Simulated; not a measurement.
**Geometry relaxation of WS$_{2}$**

The run: geometry relaxation of WS$_{2}$ (6 atoms in the cell). Method and program: DFT PBE+D3(BJ), scalar-relativistic, plane waves, PAW, no spin polarisation.

The structure derives from a Materials Project entry.

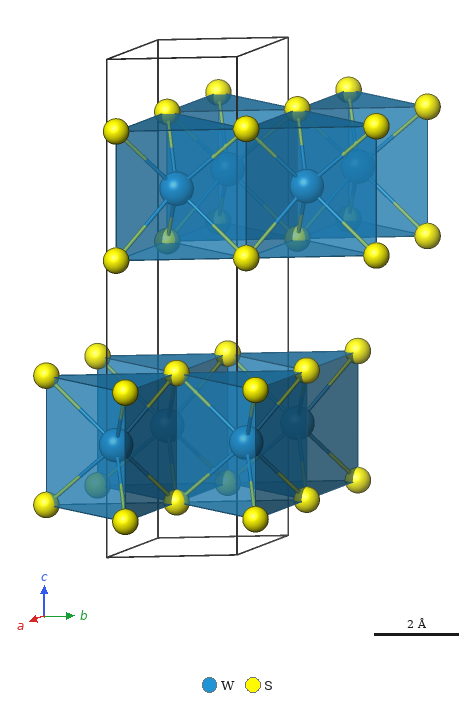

Fig. 1: The structure as given in the input (polyhedral view of the cell of the calculation, repeated 2 × 2 × 1, seen slightly off an axis; polyhedra are completed across the faces of the cell).

## Input file
```yaml
crystal:
  lattice:
    - [3.1540686901, 0.0, 0.0]
    - [-1.5770343451, 2.7315036109, 0.0]
    - [0.0, 0.0, 12.1427509846]
  atoms:
    - { symbol: W, position: [0.3333333333, 0.6666666667, 0.7499331087] }
    - { symbol: W, position: [0.6666666667, 0.3333333333, 0.2500668913] }
    - { symbol: S, position: [0.3333333333, 0.6666666667, 0.1203774713] }
    - { symbol: S, position: [0.6666666667, 0.3333333333, 0.6202447091] }
    - { symbol: S, position: [0.3333333333, 0.6666666667, 0.3797552909] }
    - { symbol: S, position: [0.6666666667, 0.3333333333, 0.8796225287] }
basis:
  ecutwfc: 420
kpoints:
  mp_grid: { grid: [12, 12, 4] }
hamiltonian:
  xc: pbe
  dispersion: d3bj
scf:
  occupations: { method: gaussian, width: 0.02 }
output:
  forces: true
  stress: true
  eigenvalues: true
  write_density: true
  write_potential: true
  elf: true
  volumetric_format: npy
relax:
  adjacent_minimum: "off"
  f_tol: 0.005
  max_steps: 80
  cell: { stress_tol: 0.05 }
```

Run on 2 threads of AMD EPYC (Zen 5), 64 GiB of memory available, shared host.

Launch command:
```bash
dft run input.yaml --threads 2 --pin off --max-ram 4096MiB --backend cpu --events-out ev --progress --plain --runs-dir out
```

## Output
```
Engine: dft, x86_64-unknown-linux-gnu
Pseudopotentials: kind: paw
Pseudopotential: W, paw, valence charge 14, recommended cutoff 420 eV (normal), W.paw
Pseudopotential: S, paw, valence charge 6, recommended cutoff 420 eV (normal), S.paw
Functional definition: PBE
  parameter kappa = 0.804
  parameter beta = 0.06672455060314922
  exchange = pbe_x(kappa = kappa, mu = beta*pi^2/3)
  correlation = pbe_c(beta = beta)
Crystal: 6 atoms, lattice volume = 104.614 Å³
Basis set: ecut = 420 eV, 2033 PW (Γ), exchange–correlation on 48×48×180 points (8 copies of the dense FFT grid, shifted against one another)
Bands: 32, of which v1, the nominal top of the filled ones, is band 26 counted from 1 (25 counted from 0)
Symmetry: 12 space group operations
Space group: P-3m1 (ITA 164), of the structure as read, at distance tolerance 4.7e-5 Å
k-points: 69 of 576
Non-local potential: W, projectors of the file, l = 0: 3, l = 1: 2, l = 2: 2, l = 3: 1
Non-local potential: S, projectors of the file, l = 0: 2, l = 1: 2, l = 2: 2
PAW form: soft (Blöchl's): semilocal exchange-correlation on the pseudo side does not see the compensation charge
PAW one-centre angular grid: W, 590 points (default); XC on 64 Gauss nodes
PAW one-centre angular grid: S, 110 points (default); XC on 64 Gauss nodes
Initial density: superposition of atomic densities (neutral atoms: chi_scale 0, normalization atom), corrected by the library's trained network
Initial wavefunctions: pseudopotential atomic-orbital guess
Functional: x = pbe(κ = 0.804, μ = 0.2195149727645171), c = pbe(β = 0.06672455060314922)
SCF iter   1: F=—  HF=-24385.309966 eV  |F-HF|=—  |Δ(HF+E_count)|=         —  Δρ=5.14e-3  dr2=1.04e-2  ethr=1.77e-3  ⟨swp⟩=6.7  Hψ=10507  notcnv=0
preconditioner: auto → Resta (q_TF=auto, 2.428 Å⁻¹)  ε∞=7.6  [insulator: Δε(μ)=0.890 eV  Ē_g=8.454 eV  σ=0.020 eV  W_gap=1.00  n_scr=26 (ndim 8)  ℏωp=21.8 eV  f_vac=0.012  D(μ)=0.00/eV (n_scr^D=0)  ε∞_Penn≈7.6]
SCF iter   2: F=—  HF=-24385.315512 eV  |F-HF|=—  |Δ(HF+E_count)|=   5.55e-3  Δρ=2.85e-3  dr2=2.47e-3  ethr=2.00e-5  ⟨swp⟩=2.0  Hψ=3818  notcnv=0  defer=99
SCF iter   3: F=—  HF=-24385.319888 eV  |F-HF|=—  |Δ(HF+E_count)|=   4.38e-3  Δρ=7.70e-4  dr2=3.84e-4  ethr=4.75e-6  ⟨swp⟩=2.0  Hψ=3395  notcnv=0  defer=99
SCF iter   4: F=—  HF=-24385.320124 eV  |F-HF|=—  |Δ(HF+E_count)|=   2.36e-4  Δρ=9.70e-5  dr2=1.88e-5  ethr=7.38e-7  ⟨swp⟩=2.0  Hψ=3102  notcnv=0  defer=99
SCF iter   5: F=—  HF=-24385.320191 eV  |F-HF|=—  |Δ(HF+E_count)|=   6.71e-5  Δρ=3.33e-5  dr2=1.32e-6  ethr=3.62e-8  ⟨swp⟩=2.0  Hψ=3075  notcnv=0  defer=99
SCF iter   6: F=—  HF=-24385.320192 eV  |F-HF|=—  |Δ(HF+E_count)|=   7.66e-7  Δρ=9.24e-6  dr2=1.03e-7  ethr=2.55e-9  ⟨swp⟩=2.0  Hψ=3256  notcnv=0  defer=99
SCF iter   7: F=-24385.320192 eV  HF=-24385.320192 eV  |F-HF|=2.15e-9  |Δ(HF+E_count)|=   8.43e-8  Δρ=1.56e-6  dr2=3.65e-9  ethr=1.92e-10  ⟨swp⟩=13.0  Hψ=15676  notcnv=0
SCF 1 converged in 7 iterations: F = -24385.320192 eV  dr2 = 3.65e-9
  greatest PAW one-centre occupation: 1.000 electrons in one spin orbital (limit 2), on the W atom at site 1 (counted from 0), in its partial waves of l = 0
relax step   1: F+E_penalty+E_count = -24385.32019192 eV  Δ(F+E_penalty+E_count) = +0.000e0 eV  max|allowed force component| = 1.435e-3 eV/Å  Δτ_max = 0.0000 Å  P = -0.010 GPa  Ω = 104.614 Å³  (7 SCF iters, dr2 threshold 1.00e-7 eV, accepted)
Initial density: handed on by an earlier stage of this run
Initial wavefunctions: pseudopotential atomic-orbital guess (no wavefunctions were taken with the density)
iter 1 solved again at ethr=1.93e-7 eV; its pass at ethr=3.10e-3 eV (dr2=1.01e-4 eV) is discarded
SCF iter   1: F=—  HF=-24385.320135 eV  |F-HF|=—  |Δ(HF+E_count)|=         —  Δρ=1.69e-6  dr2=5.05e-9  ethr=1.93e-7  ⟨swp⟩=3.1  Hψ=16345  notcnv=0
eigensolver tolerance schedule: the retry pair's looser diagonalisation over-reported the residual by 19937.96 of it (diagonalisation noise at an unbounded share of the residual, at the tolerance the schedule requests for it); recorded, not acted on — ethr = c·dr2/N_el stays at c = 1.0e-1
preconditioner: auto → Resta (q_TF=auto, 2.428 Å⁻¹)  ε∞=7.6  [insulator: Δε(μ)=0.890 eV  Ē_g=8.471 eV  σ=0.020 eV  W_gap=1.00  n_scr=26 (ndim 8)  ℏωp=21.8 eV  f_vac=0.009  D(μ)=0.00/eV (n_scr^D=0)  ε∞_Penn≈7.6]
SCF iter   2: F=—  HF=-24385.320192 eV  |F-HF|=—  |Δ(HF+E_count)|=   5.68e-5  Δρ=1.28e-6  dr2=1.55e-9  ethr=9.70e-12  ⟨swp⟩=4.0  Hψ=6082  notcnv=0
SCF iter   3: F=—  HF=-24385.320192 eV  |F-HF|=—  |Δ(HF+E_count)|=   1.19e-9  Δρ=6.57e-7  dr2=5.72e-10  ethr=2.98e-12  ⟨swp⟩=2.0  Hψ=3082  notcnv=0
SCF iter   4: F=—  HF=-24385.320192 eV  |F-HF|=—  |Δ(HF+E_count)|=  9.42e-10  Δρ=2.76e-7  dr2=1.10e-10  ethr=1.10e-12  ⟨swp⟩=2.0  Hψ=3405  notcnv=0
SCF iter   5: F=-24385.320192 eV  HF=-24385.320192 eV  |F-HF|=3.64e-12  |Δ(HF+E_count)|=  2.91e-11  Δρ=2.03e-7  dr2=4.03e-11  ethr=1.00e-12  ⟨swp⟩=6.7  Hψ=10670  notcnv=0
SCF 2 converged in 5 iterations: F = -24385.320192 eV  dr2 = 4.03e-11
relax step   2: F+E_penalty+E_count = -24385.32019193 eV  Δ(F+E_penalty+E_count) = -1.935e-9 eV  max|allowed force component| = 1.443e-3 eV/Å  Δτ_max = 0.0000 Å  P = -0.010 GPa  Ω = 104.614 Å³  stress off target by 2.30e-2 GPa  SCF on the basis re-selected at this cell (its energy is not comparable with the rows above)  (5 SCF iters)
```

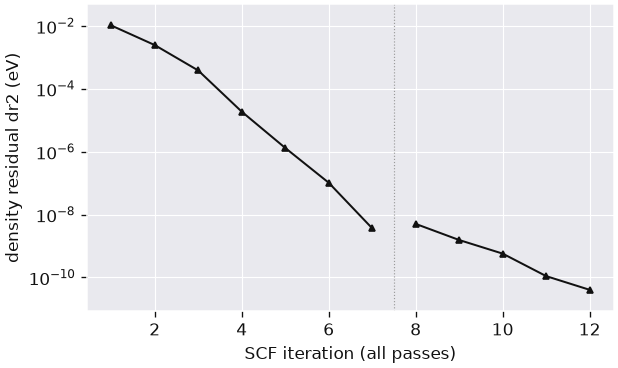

Fig. 2: Convergence of the self-consistent field: density residual dr2 against the SCF iteration. The dotted lines part the SCF passes of the relaxation: geometry steps, rejected trials and re-solves on a re-selected basis. The passes take 7 and 5 iterations.

```
basis re-selected at this cell: Δ(F+E_penalty+E_count) = -1.935e-9 eV, ΔP = -0.000 GPa vs the last step (what re-selecting the basis moved, of the pressure what is left beyond the Pulay correction that the steps carried, after the strain that the cell walked since its last selection, with what the two solves' SCF thresholds leave and, on support functions, any second-order correction that the steps lacked; it is no measure of the basis error at this ecutwfc). This SCF's stress stands 2.30e-2 GPa from its target on what of the cell is left free (relax.cell.stress_tol is 5.00e-2 GPa) and its largest allowed force component is 1.44e-3 eV/Å (relax.f_tol is 5.00e-3 eV/Å): within both
SCF converged after 5 iterations
Free energy (F): -24385.320192 eV
Harris-Foulkes:  -24385.320192 eV  (|F-HF|=3.64e-12)
Internal energy: -24385.320192 eV  (E = F + TS)
E sigma→0 (E₀):  -24385.320192 eV
Fermi energy:    12.512590 eV
--- Per-component energies (eV) ---
  E_band       = -357.431235
  E_kinetic    = 1334.629814
  E_local      = -3361.119955  (includes V_loc(G=0)·N_el)
  E_nonlocal   = 114.823927
  E_hartree    = 1327.928236
  E_xc         = -925.242185
  E_vxc        = -831.356054  (∫ρ·V_xc dr)
  E_paw        = -19526.335127  (= ΣΔE_a)
  E_vpaw       = -270.265475  (= ΣTr[D̂ρ^β])
  E_aug_tail   = -0.000123  (compensation charges beyond the density's cutoff)
  E_ewald      = -3347.393773
  E_disp       = -2.611006  (pairwise vdW)
  E_smearing   = -0.000000  (= −TS)
  E_closure    = 0.000000  (closes the sum)
  Σ components = -24385.320192   (vs F -24385.320192, Δ=0.00e0)
--- Forces (eV/Å), atoms counted from 1 ---
  atom   1  W      0.00000000     0.00000000     0.00056539
  atom   2  W     -0.00000000    -0.00000000    -0.00056539
  atom   3  S      0.00000000     0.00000000     0.00007390
  atom   4  S      0.00000000    -0.00000000     0.00144299
  atom   5  S      0.00000000     0.00000000    -0.00144299
  atom   6  S      0.00000000    -0.00000000    -0.00007390
  max |Σ_I F_I| component: 1.16e-17 eV/Å
--- Stress (GPa, compression-positive) ---
       -0.002944       0.000000      -0.000000
        0.000000      -0.002944       0.000000
        0.000000       0.000000      -0.022964
  P = ⅓ Tr σ = -0.0096 GPa (-0.096 kbar)
--- Band table (eV; the first three rows and the last of 69) ---
  k-point 0: bands = ["-62.5215", "-62.5215", "-26.8224", "-26.8223", "-26.6402", "-26.6402", "-26.6401", "-26.6401", "-3.6405", "-3.3574", "-2.1325", "-1.6049", "4.3034", "5.5057", "8.0767", "8.5527", "8.5527", "8.5709", "8.5709", "9.7788", "9.7788", "9.8469", "9.8469", "10.6469", "10.7705", "12.0678", "14.3173", "14.3173", "14.3303", "14.3303", "14.3365", "14.3365"]
  k-point 1: bands = ["-62.5215", "-62.5215", "-26.8224", "-26.8223", "-26.6402", "-26.6402", "-26.6401", "-26.6401", "-3.6074", "-3.4104", "-2.0463", "-1.6767", "4.4434", "5.2690", "8.4001", "8.5553", "8.5553", "8.5682", "8.5682", "9.7887", "9.7887", "9.8369", "9.8369", "9.9373", "11.3331", "11.9942", "14.3058", "14.3058", "14.3125", "14.3125", "14.3924", "14.3924"]
  k-point 2: bands = ["-62.5215", "-62.5215", "-26.8223", "-26.8223", "-26.6401", "-26.6401", "-26.6401", "-26.6401", "-3.5187", "-3.5177", "-1.8557", "-1.8542", "4.8134", "4.8160", "8.5616", "8.5616", "8.5617", "8.5617", "9.1168", "9.1196", "9.8127", "9.8127", "9.8129", "9.8129", "11.7575", "11.7599", "14.3038", "14.3038", "14.3041", "14.3041", "14.4703", "14.4703"]
  k-point 68: bands = ["-62.5000", "-62.5000", "-26.9132", "-26.9132", "-26.8775", "-26.8775", "-26.7453", "-26.7453", "-0.9541", "-0.9541", "-0.8909", "-0.8909", "5.5053", "5.5060", "5.9057", "5.9057", "6.8236", "6.8244", "7.1995", "7.1995", "8.2807", "8.2807", "8.8957", "8.8957", "11.3589", "11.3596", "13.3270", "13.3270", "14.5662", "14.5688", "15.4293", "15.4293"]
--- Relaxed structure (1 steps of the walk, 1 accepted, 1 SCFs on fresh bases) ---
  F+E_penalty+E_count = -24385.32019193 eV   max|allowed force component| = 1.443e-3 eV/Å   (the final SCF, on the basis selected at the relaxed cell)
  cell:  # Å, volume = 104.6140 Å³
    - [3.1540686900955497, 2.8867467576348623e-11, 0.0]
    - [-1.5770343450727748, 2.73150361088942, 0.0]
    - [0.0, 0.0, 12.1427509846]
  atoms:
    - { symbol: W, position: [0.33333333333333337, 0.6666666666666666, 0.7499331087] }
    - { symbol: W, position: [0.6666666666666665, 0.3333333333333333, 0.2500668913] }
    - { symbol: S, position: [0.33333333333333337, 0.6666666666666666, 0.1203774713] }
    - { symbol: S, position: [0.6666666666666665, 0.3333333333333333, 0.6202447091] }
    - { symbol: S, position: [0.33333333333333337, 0.6666666666666666, 0.37975529089999993] }
    - { symbol: S, position: [0.6666666666666665, 0.3333333333333333, 0.8796225286999999] }
```

## Trajectory as extended XYZ (Å, eV, eV/Å), 2 frames, from step=1 to step=2
```
6
Lattice="3.1541 0.0000 0.0000 -1.5770 2.7315 0.0000 0.0000 0.0000 12.1428" Properties=species:S:1:pos:R:3:forces:R:3 step=1 energy=-24385.32019 pressure_GPa=-0.01
W     0.0000    1.8210    9.1063    0.0000   0.0000   0.0006
W     1.5770    0.9105    3.0365    0.0000   0.0000  -0.0006
S     0.0000    1.8210    1.4617    0.0000   0.0000   0.0001
S     1.5770    0.9105    7.5315    0.0000   0.0000   0.0014
S     0.0000    1.8210    4.6113    0.0000   0.0000  -0.0014
S     1.5770    0.9105   10.6810    0.0000   0.0000  -0.0001
6
Lattice="3.1541 0.0000 0.0000 -1.5770 2.7315 0.0000 0.0000 0.0000 12.1428" Properties=species:S:1:pos:R:3:forces:R:3 step=2 energy=-24385.32019 pressure_GPa=-0.01
W     0.0000    1.8210    9.1063    0.0000   0.0000   0.0006
W     1.5770    0.9105    3.0365    0.0000   0.0000  -0.0006
S     0.0000    1.8210    1.4617    0.0000   0.0000   0.0001
S     1.5770    0.9105    7.5315    0.0000   0.0000   0.0014
S     0.0000    1.8210    4.6113    0.0000   0.0000  -0.0014
S     1.5770    0.9105   10.6810    0.0000   0.0000  -0.0001
```

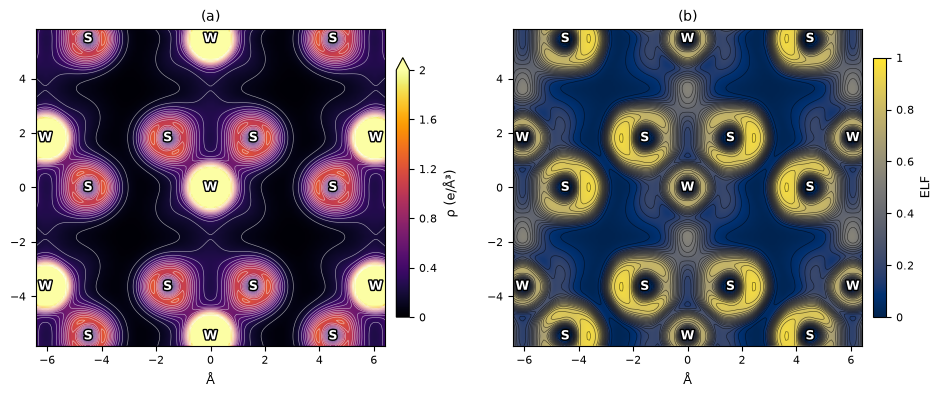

Fig. 3: (a) valence charge density (pseudo); (b) electron localisation function on the (110) plane of the conventional cell. The section cuts through W and S sites. W–S (2.41 Å): the density is about 0.63 e/Å³ at the midpoint; the ELF is about 0.50 at the midpoint. Away from the nuclei the density in this plane falls to 0.02 e/Å³ at its lowest. The ELF has a maximum of about 0.55 in the space between the atoms. The strong features right at W lie inside the PAW spheres (semicore, d or f shells) and say nothing about bonding. The plotted fields are those of the smooth pseudo-waves, so they aren't physical inside the PAW spheres.

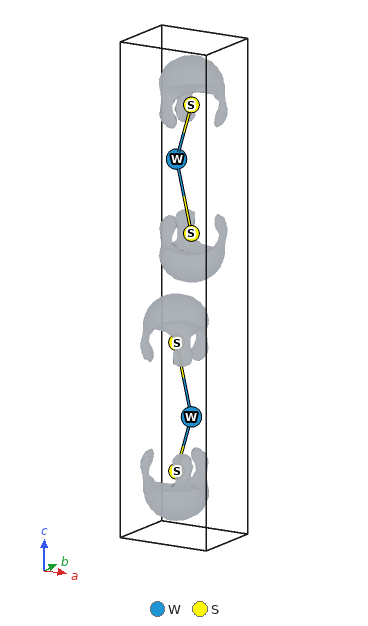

Fig. 4: Isosurface of the electron localisation function at 0.85 (grey), seen slightly off an axis. Core shells and regions of very low density are left out. Sticks mark near contacts. The outline is the cell set on symmetry axes. Profiles from the grid: W–S (2.41 Å): the ELF is about 0.50 at the midpoint.

## Summary

- outcome: converged
- space group (tolerance 0.01 Å): P6₃/mmc (194)
- electrons treated: 52
- free energy: −24385.3202 eV
- Fermi energy: 12.513 eV
- gap on the k-point mesh: 0.89 eV
- pressure: −0.01 GPa
- final volume: 104.61 Å³
- largest force (length of the vector) at the end: 0.001 eV/Å
- final cell: a = 3.154 Å, b = 3.154 Å, c = 12.143 Å, α = 90.00°, β = 90.00°, γ = 120.00°
- wall time: 4.4 s (CPU time 8.3 s)
- peak memory: 0.57 GiB

## Notes

Spin–orbit coupling is left out, which matters for W.
